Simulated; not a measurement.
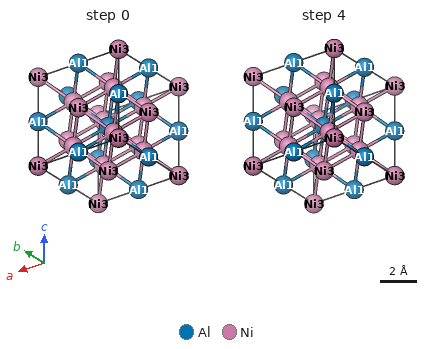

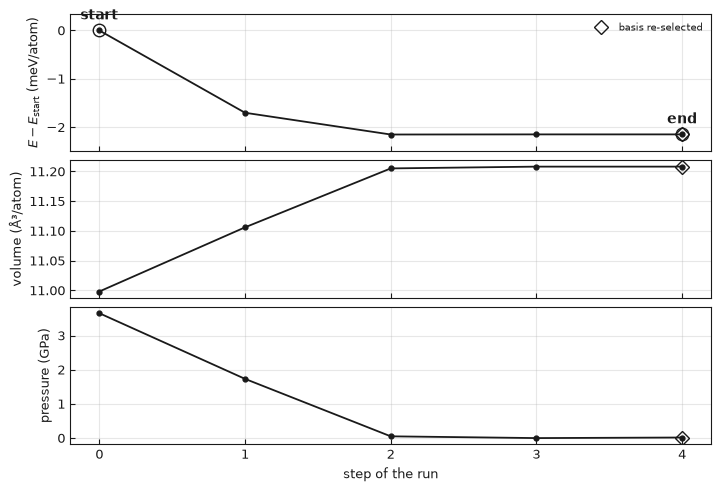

First and last geometry of a relaxation of crystalline AlNi3 (set up in Fm-3m), with the history of the run. A ball-and-stick model of the conventional cell (4 times the calculation's cell), seen from a free direction. Lengths and directions refer to the drawn axes.

Case: relaxed kmesh: [1, 1, 1] Gamma-centred.

Computed with DFT r2SCAN, scalar-relativistic, plane waves, PAW. Set-up: plane-wave cutoff 500 eV; k-point mesh 1 × 1 × 1; occupations gaussian; smearing width 0.1 eV; no spin polarisation; cell and atoms relaxed; force threshold 0.01 eV/Å; at most 60 steps.

### Read the history and describe the run.

It converged. The atoms keep their places relative to the cell (all moves are under 0.005 Å). The volume changes by +1.9 %, with a = b = c 5.604 → 5.639 Å (+0.6 %). Some distances before and after: Ni–Ni 2.427 → 2.442 Å, Al–Ni 2.427 → 2.442 Å. The space group stays Fm-3m (No. 225). The energy falls by 2.1 meV per atom in 3 accepted moves (4 points after the start). All forces vanish by symmetry, so only the cell relaxes. Pressure: 3.65 GPa at the start and 0.02 GPa at the end. The SCF was repeated once at an unchanged geometry on a basis and grid sized afresh for the cell, which shifted the energy by less than 0.05 meV per atom at most. Cost: 17 s on 1 thread of Intel(R) Xeon(R) Processor @ 2.50GHz (Skylake/Cascade Lake), with other jobs on the host, peak memory 0.43 GiB.

Limits of the set-up: the k-point mesh may be coarse for a cell with partly filled bands; an element that often carries a moment was run without spin polarisation.
